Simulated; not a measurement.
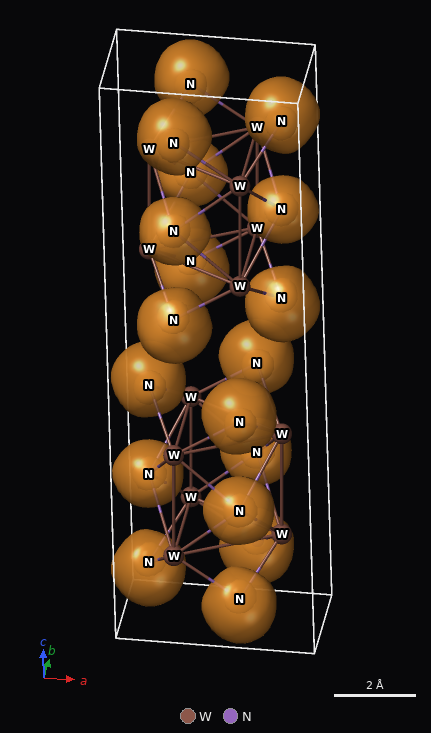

*W$_{2}$N$_{3}$. Isosurface of the electron localisation function at 0.65 (orange), seen at an oblique angle. Only the valence region is drawn (cores and ρ < 0.01 e/Å³ removed). Sticks mark near contacts.*

Space group C2/m; a cell that goes back to a database of computed crystals (as listed there, or changed since), not necessarily the ambient phase.

Method: DFT PBEsol, scalar-relativistic, plane waves, PAW.

Core electrons are frozen (PAW), and the valence fields are smoothed inside the atomic spheres.

```xyz
20
Lattice="0.0000 4.9964 0.0000 -2.8847 0.0000 0.0000 0.0000 -0.4162 15.8944" Properties=species:S:1:pos:R:3 pbc="T T T"
W     0.0000    3.1228   10.4698
W    -1.4423    0.6246   10.4698
W    -1.4423    3.9555    5.4246
W     0.0000    1.4573    5.4246
W    -1.4423    3.9555    2.5226
W     0.0000    1.4573    2.5226
W     0.0000    3.1228   13.3718
W    -1.4423    0.6247   13.3718
N     0.0000    3.1228    6.5355
N    -1.4423    0.6246    6.5355
N    -1.4423    3.9555    9.3589
N     0.0000    1.4574    9.3589
N    -1.4423    3.9555   14.4827
N     0.0000    1.4573   14.4827
N     0.0000    3.1228    1.4117
N    -1.4423    0.6247    1.4117
N     0.0000    3.1228    3.9736
N    -1.4423    0.6246    3.9736
N    -1.4423    3.9556   11.9208
N     0.0000    1.4574   11.9208
```

> Describe the localisation domains.

At this value the surface marks out twelve regions wrapped around N (the valence shell of each), counted in one cell of 20 atoms. Any copies at cell faces, edges or corners count once. Profiles from the grid: W–N (2.00 Å): the ELF peaks at about 0.80 in the valence shell of N, 0.6 Å from its nucleus, and is about 0.35 at the midpoint. W–W (2.88 Å): the ELF is about 0.30 at the midpoint.

> Metal or insulator at this level of theory?

It has no gap at the Fermi level in this calculation; for some compounds with open d or f shells that is a failure of the functional, or of the magnetic order tried, and not a property.

Time and hardware: a run of the PBEsol single point behind this (10 atoms in its input) took 31 s on 2 threads of Intel Xeon at 2.8 GHz (Skylake/Cascade Lake), with a peak memory of 0.97 GiB. Command: `dft run input.yaml --threads 2 --pin off --max-ram 5120MiB --backend cpu --events-out ev --progress --plain --runs-dir out`. The host was shared, so the time is rough. The program was a development build.
